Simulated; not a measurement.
System: K₂LiAlH₆, space group Fm-3m (No. 225).

Input of the run:
```
crystal:
  lattice:
    - [0.0, 3.8567711706, 3.8567711706]
    - [3.8567711706, 0.0, 3.8567711706]
    - [3.8567711706, 3.8567711706, 0.0]
  atoms:
    - { symbol: K, position: [0.75, 0.75, 0.75] }
    - { symbol: K, position: [0.25, 0.25, 0.25] }
    - { symbol: Li, position: [0.5, 0.5, 0.5] }
    - { symbol: Al, position: [0.0, 0.0, 0.0] }
    - { symbol: H, position: [0.7688572703, 0.2311427297, 0.2311427297] }
    - { symbol: H, position: [0.7688572703, 0.2311427297, 0.7688572703] }
    - { symbol: H, position: [0.2311427297, 0.7688572703, 0.7688572703] }
    - { symbol: H, position: [0.2311427297, 0.7688572703, 0.2311427297] }
    - { symbol: H, position: [0.2311427297, 0.2311427297, 0.7688572703] }
    - { symbol: H, position: [0.7688572703, 0.7688572703, 0.2311427297] }
kpoints:
  mp_grid: { grid: [6, 6, 6] }
hamiltonian:
  xc: pbesol
scf:
  occupations: { method: fixed }
phonons:
  method: dfpt
  dielectric: true
  qpoints: [[0, 0, 0]]
  rigid_motions: translations
```

Run as:
```bash
dft run input.yaml --threads 4 --pin off --max-ram 7372MiB --backend cpu --events-out ev --progress --plain --runs-dir out
```

Calculation: Born effective charges by linear response at the zone centre, in units of the proton charge, Cartesian axes of the given cell; DFT, PBEsol, plane waves, PAW. Level: PBEsol, no spin polarisation.

```
            setting   value
periodic directions       3
         potentials     PAW
        wave cutoff  420 eV
             k mesh   6×6×6
```

Describe the result: the mean Born effective charge of each atom. The cases: K 1; K 2; Li; Al; H 1; H 2; H 3; H 4; H 5; H 6.

The largest in size is that of Al, 2.13 e, and the charges add up to 0.00 e. H 1, H 2, H 3, H 4, H 5 and H 6 are equally anisotropic; for H 1: its diagonal components run from −1.21 to −0.71 e.

```json
{"atom": "K 1", "mean Born effective charge (e)": "0.97", "Born charge xx (e)": "0.972", "Born charge zz (e)": "0.972"}
{"atom": "K 2", "mean Born effective charge (e)": "0.97", "Born charge xx (e)": "0.972", "Born charge zz (e)": "0.972"}
{"atom": "Li", "mean Born effective charge (e)": "1.19", "Born charge xx (e)": "1.192", "Born charge zz (e)": "1.192"}
{"atom": "Al", "mean Born effective charge (e)": "2.13", "Born charge xx (e)": "2.135", "Born charge zz (e)": "2.135"}
{"atom": "H 1", "mean Born effective charge (e)": "-0.88", "Born charge xx (e)": "-1.208", "Born charge zz (e)": "-0.714"}
{"atom": "H 2", "mean Born effective charge (e)": "-0.88", "Born charge xx (e)": "-0.714", "Born charge zz (e)": "-0.714"}
{"atom": "H 3", "mean Born effective charge (e)": "-0.88", "Born charge xx (e)": "-1.208", "Born charge zz (e)": "-0.714"}
{"atom": "H 4", "mean Born effective charge (e)": "-0.88", "Born charge xx (e)": "-0.714", "Born charge zz (e)": "-0.714"}
{"atom": "H 5", "mean Born effective charge (e)": "-0.88", "Born charge xx (e)": "-0.714", "Born charge zz (e)": "-1.208"}
{"atom": "H 6", "mean Born effective charge (e)": "-0.88", "Born charge xx (e)": "-0.714", "Born charge zz (e)": "-1.208"}
```

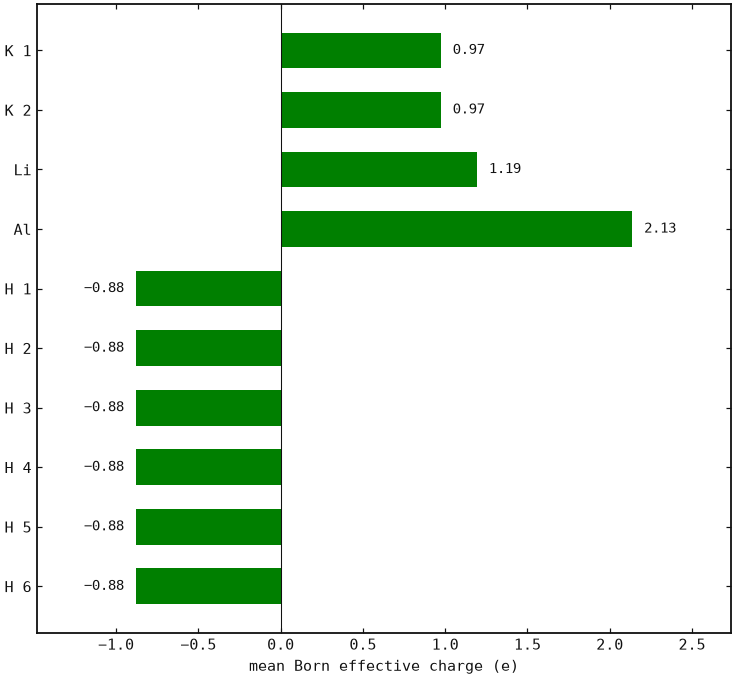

Run time: the PBEsol phonon run behind this took 60 s of wall time on 4 threads of Intel Xeon at 2.7 GHz, with a peak memory of 1.5 GiB. The host was shared, and the program was a development build.
